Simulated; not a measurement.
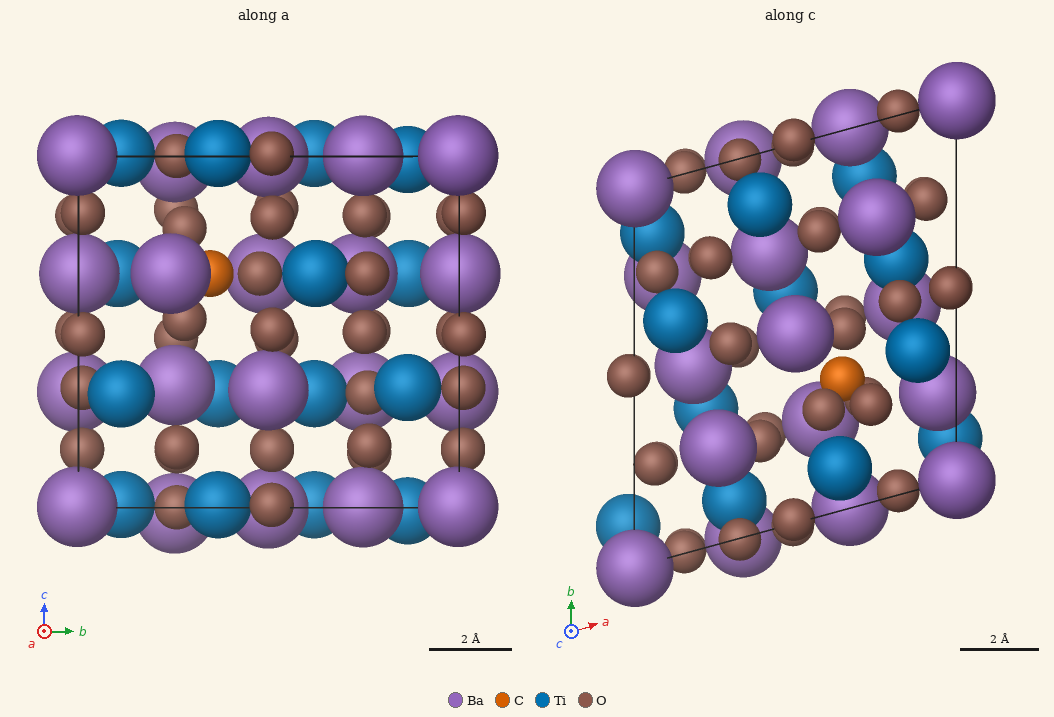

This spheres-only model is shown along the a axis and along the c axis. The edges of the simulation cell are marked.

Ba12Ti11CO36, space group Cm (No. 8), a = 9.86 Å, b = 9.86 Å, c = 9.97 Å, α = 81.48°, β = 60.39°, γ = 72.55°.

The numbers come from DFT PBE, scalar-relativistic, plane waves, PAW, using wavefunction cutoff 420 eV, a 2×2×2 mesh of k-points, Gaussian smearing of 0.02 eV, no spin polarisation.

Question: How large a gap does the method give, if there is one?

Answer: A semiconductor at this level, with a gap of 2.64 eV on the k-mesh (the true edges may lie between mesh points, so the gap can be somewhat smaller).

Its origin is a structure listed in the Materials Project, repeated into a supercell with a point defect put in. The atoms were relaxed in a fixed cell with DFT PBE, scalar-relativistic, plane waves, PAW.

Cost: the PBE relaxation behind this (60 atoms in its input) needed 9.2 min of wall time on 8 threads of Arm Neoverse N1, with a peak memory of 6.6 GiB. The host was shared, and the program was a development build.
